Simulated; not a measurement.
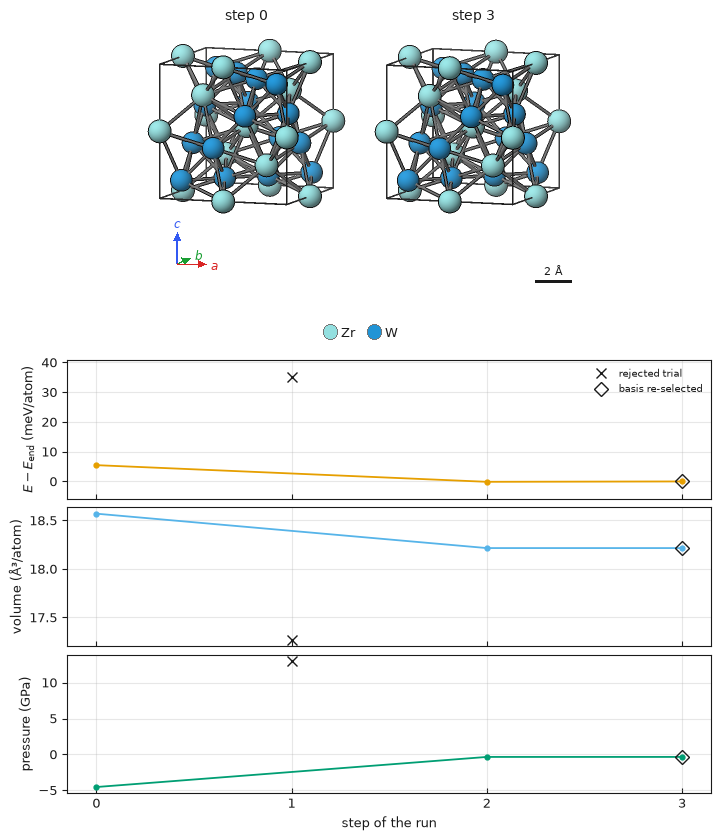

First and last geometry of a relaxation of crystalline ZrW2 (set up in Fd-3m) (coarse preliminary run), with the history of the run. A ball-and-stick model of the conventional cell (4 times the calculation's cell), seen slightly off an axis. Lengths and directions refer to the drawn axes.

Theory: DFT PBE+D3(BJ), scalar-relativistic, plane waves, PAW. Set-up: plane-wave cutoff 420 eV; k-point mesh 4 × 4 × 4; occupations gaussian; smearing width 0.1 eV; no spin polarisation; cell and atoms relaxed; force threshold 0.04 eV/Å; at most 70 steps.

Q: Read the history and describe the run.

A: It converged. No atom moves by more than 0.005 Å relative to the cell. Cell: a = b = c 7.639 → 7.590 Å (−0.6 %). Volume −1.9 %. Near-neighbour distances that change, for instance: Zr–Zr 3.308 → 3.286 Å, W–Zr 3.167 → 3.146 Å, W–W 2.701 → 2.683 Å. The space group stays Fd-3m (No. 227). The energy falls by 5.5 meV per atom in 1 accepted move (3 points after the start). All forces vanish by symmetry, so only the cell relaxes. Pressure: −4.54 GPa at the start and −0.35 GPa at the end. The line search rejected the trial step at point 1 of the run. The SCF was repeated once at an unchanged geometry on a basis and grid sized afresh for the cell, which shifted the energy by 0.1 meV per atom at most.

Run time: the PBE+D3(BJ) cell relaxation behind this (6 atoms in its input) took 11 s on one thread of Arm Neoverse V1, with a peak memory of 0.39 GiB. The command was `dft run input.yaml --threads 1 --pin off --max-ram 2048MiB --backend cpu --events-out ev --progress --plain --runs-dir out`. The host was shared with other jobs. The program was a development build.
